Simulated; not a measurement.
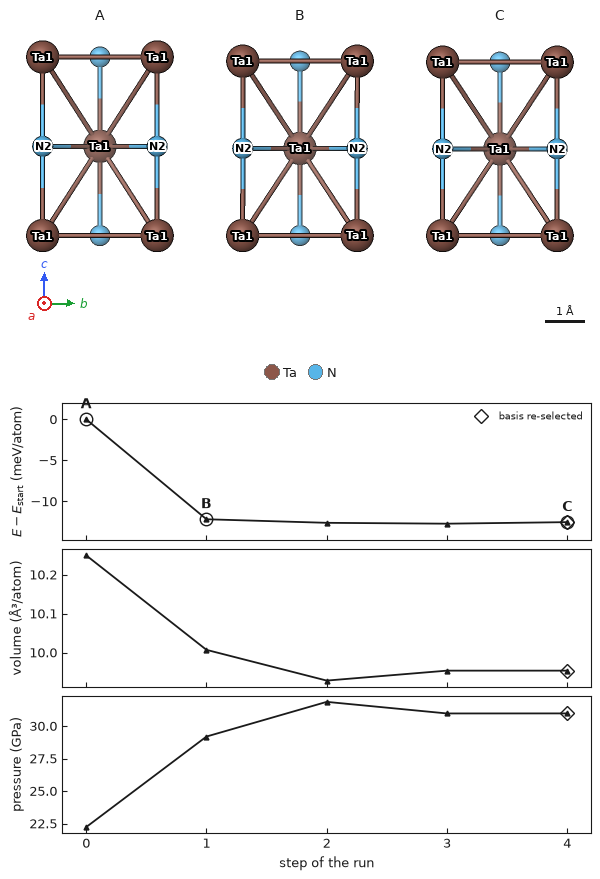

Frames of a relaxation of solid TaN (set up in I4/mmm), marked on the history of the run. A ball-and-stick model of the conventional cell (2 times the calculation's cell), seen along the a axis. Lengths and directions refer to the drawn axes.

Case: film's bulk on the substrate's plane, third vector and atoms relaxed.

Level of theory: DFT r2SCAN, scalar-relativistic, plane waves, PAW. Settings: plane-wave cutoff 500 eV; k-point mesh 12 × 12 × 15; occupations gaussian; smearing width 0.1 eV; no spin polarisation; cell relaxed at fixed a, b, gamma; force threshold 0.01 eV/Å; at most 50 steps.

Q: Describe the path.

A: After 3 accepted moves (4 points after the start) the energy has fallen by 12.5 meV per atom. All forces vanish by symmetry, so only the cell relaxes. Pressure: 22.23 GPa at the start and 30.97 GPa at the end. The SCF was repeated once at an unchanged geometry on a basis and grid sized afresh for the cell, which shifted the energy by 0.2 meV per atom at most. The atoms keep their places relative to the cell (all moves are under 0.005 Å). The drawn cell changes as follows: a = b unchanged at 2.973 Å, c 4.639 → 4.505 Å (−2.9 %); the volume changes by −2.9 %. Near-neighbour distances that change, for instance: Ta1–N2 2.319 → 2.253 Å, Ta1–Ta1 3.130 → 3.081 Å. The space group stays I4/mmm (No. 139). Cost: 54 s on 2 threads of Arm Neoverse V1 (shared host), peak memory 0.55 GiB. Energy changes below include the shifts from bases selected anew. From step 0 to 1: volume −2.4 %, energy −12.2 meV per atom. From step 1 to 4: volume −0.5 %, energy −0.4 meV per atom.

```json
{"step": "0", "E − E(0), meV/atom": "0.00", "pressure, GPa": "22.23", "volume, Å³/atom": "10.249", "note": ""}
{"step": "1", "E − E(0), meV/atom": "-12.17", "pressure, GPa": "29.19", "volume, Å³/atom": "10.007", "note": ""}
{"step": "2", "E − E(0), meV/atom": "-12.61", "pressure, GPa": "31.86", "volume, Å³/atom": "9.928", "note": ""}
{"step": "3", "E − E(0), meV/atom": "-12.71", "pressure, GPa": "30.97", "volume, Å³/atom": "9.954", "note": ""}
{"step": "4", "E − E(0), meV/atom": "-12.53", "pressure, GPa": "30.97", "volume, Å³/atom": "9.954", "note": "same geometry, new basis"}
```
